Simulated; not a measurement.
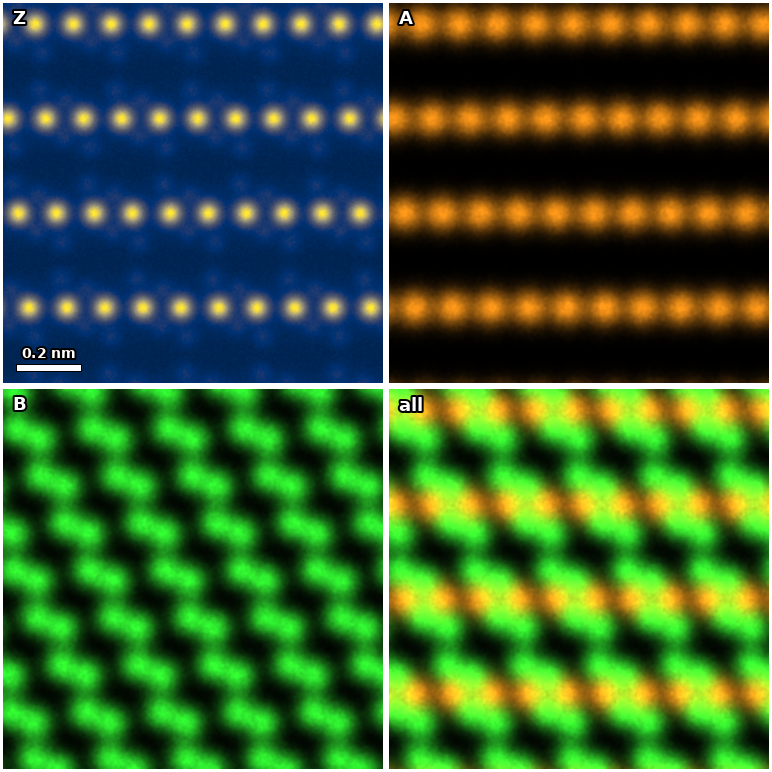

ZrO2 (P4_2/nmc, No. 137) along [211]. Panel Z: Simulated incoherent Z contrast: every atom adds Z^1.8 spread by a probe of 0.50 Å full width; channelling and multiple scattering are left out. The probe carries 15 % of its weight in a tail 2.5 times as wide. The display is stretched by a gamma of 0.8; percentages refer to the linear signal. Shot noise was added. The other panels are simulated element maps (the number of atoms of one element along the beam, blurred by 0.9 Å, with counting noise; each on its own scale, no channelling); the last overlays them. Structure: the geometry relaxed with DFT, PAW plane waves, pbe, spin-orbit.

```yaml
crystal:
  lattice:
    - [3.62099, 0.00000, 0.00000]
    - [0.00000, 3.62099, 0.00000]
    - [0.00000, 0.00000, 5.28265]
  atoms:
    - { symbol: Zr, position: [0.00000, 0.00000, 0.00000] }
    - { symbol: Zr, position: [0.50000, 0.50000, 0.50000] }
    - { symbol: O, position: [0.00000, 0.50000, 0.19278] }
    - { symbol: O, position: [0.00000, 0.50000, 0.69278] }
    - { symbol: O, position: [0.50000, 0.00000, 0.30722] }
    - { symbol: O, position: [0.50000, 0.00000, 0.80722] }
```

### Which element does each lettered map show?

A: Zr, B: O. The projected cell (2.40 × 3.11 Å, 106°) holds 6 columns: 4 of O and 2 of Zr. No column is shared by two of the mapped elements.

The run behind this (6 atoms in its input) took 4.3 min of wall time on 2 threads of Arm Neoverse N1, with a peak memory of 0.66 GiB. Command: `dft run input.yaml --threads 2 --pin off --max-ram 2560MiB --backend cpu --events-out ev --progress --plain --runs-dir out`. The host was shared with other jobs. The program was a development build.
